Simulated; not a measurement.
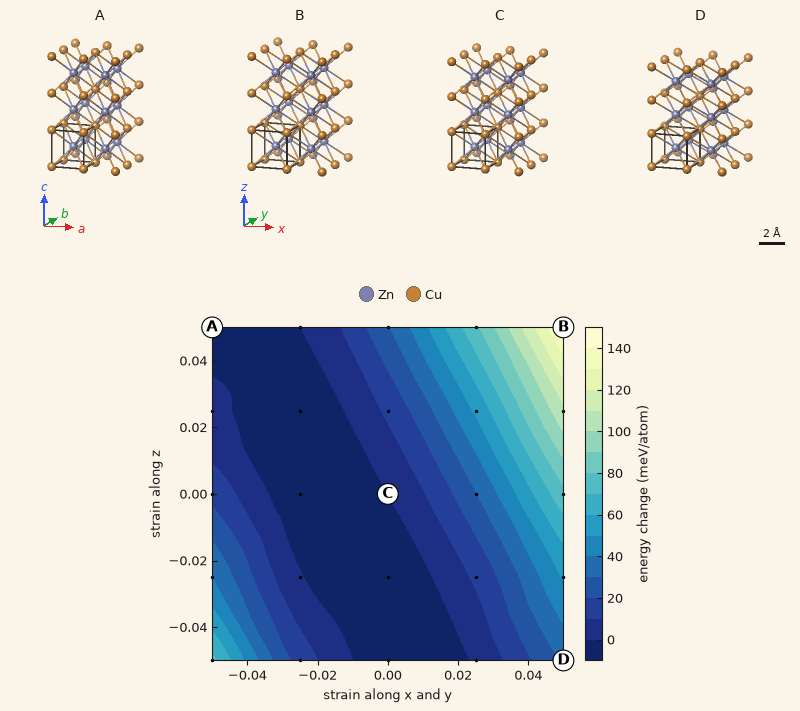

Crystalline ZnCu (Pm-3m): the cell is strained equally along x and y and separately along z, with the atoms kept at their fractional coordinates. x, y and z are the Cartesian axes of the input. The map is interpolated between the computed points (dots). The lettered frames are marked on it. Style: ball-and-stick. Shown: the cell of the calculation, repeated 2 × 2 × 3 with one cell outlined, slightly off an axis.

Theory: DFT PBEsol, scalar-relativistic, plane waves, PAW. Settings: plane-wave cutoff 420 eV; k-point mesh 16 × 16 × 16; occupations gaussian; smearing width 0.15 eV; no spin polarisation. Energies (free energies at the smearing named) are counted from the cell as listed in its source, which wasn't relaxed.

**Describe the energy landscape.**

In pairs of (strain along x and y; strain along z): the lowest computed point lies at (0.000, −0.025) (−6.4 meV/atom), the highest at (0.050, 0.050) (141.3 meV/atom). The valley is tilted: raising the in-plane strain is made harder by raising the strain along z. Over the ranges scanned the energy rises more along the first axis, the in-plane strain. The pressure runs from −15.9 GPa at (0.050, 0.050) to 21.3 GPa at (−0.050, −0.050). The frames lie at A (−0.050, 0.050): −5.0 meV/atom, B (0.050, 0.050): 141.3 meV/atom, C (0.000, 0.000): 0.0 meV/atom, D (0.050, −0.050): 31.1 meV/atom.

Run times: 25 of the runs behind this (PBEsol single point; inputs of 2 atoms) took 4.3 to 12 s of wall time each (median 9 s), on one thread of Arm Neoverse N1 or Arm Neoverse V2. Launch command of the longest: `dft run input.yaml --threads 1 --pin off --max-ram 2560MiB --backend cpu --events-out ev --progress --plain --runs-dir out`. The hosts were shared with other jobs. The program was a development build.
